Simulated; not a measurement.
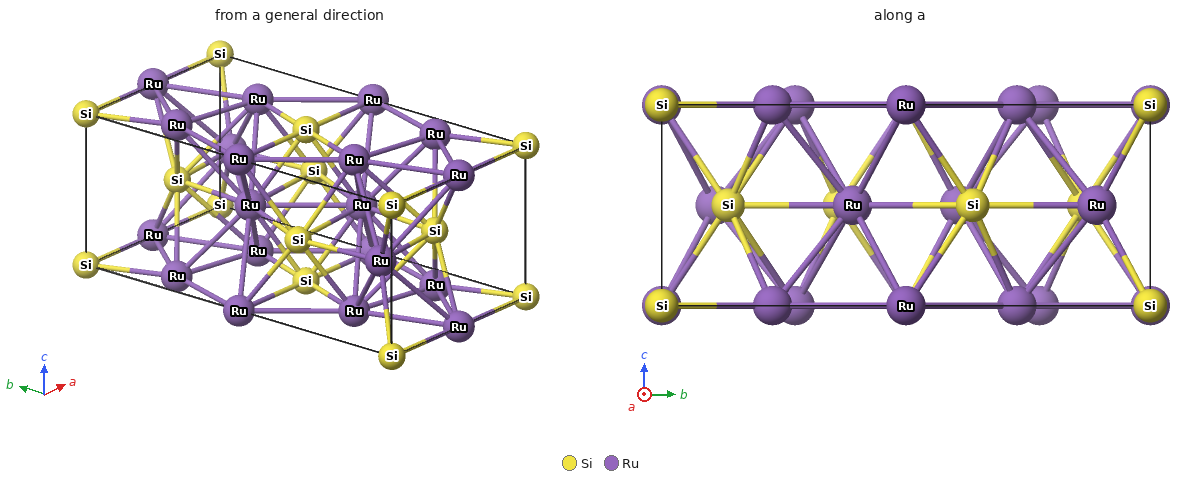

View from a general direction and along the a axis, drawn as a ball-and-stick model. One conventional unit cell is framed, with atoms on its boundary repeated.

Size of the cell: a = 5.234 Å, b = 9.783 Å, c = 4.019 Å, α = 90.00°, β = 90.00°, γ = 90.00°.

Sticks join Ru–Ru up to 2.87 Å, Ru–Si up to 3.08 Å (cut-off distances).

What composition does the cell have?

Si₃Ru₅. The cell holds 6 Si, 10 Ru, counting shared atoms by their share.

Identify the space group.

Pbam (No. 55), with Si on 2a, Si on 4h, Ru on 2c, Ru on 4g and Ru on 4h.

Starting structure: a structure listed in the Materials Project. A relaxation with DFT r2SCAN, scalar-relativistic, plane waves, PAW gave the geometry drawn.

The r2SCAN cell relaxation behind this (16 atoms in its input) needed 3.3 min of wall time on 4 threads of Intel Xeon 6975P-C (Granite Rapids), with a peak memory of 2.6 GiB. The host was shared, so the time is rough. The program was a development build.
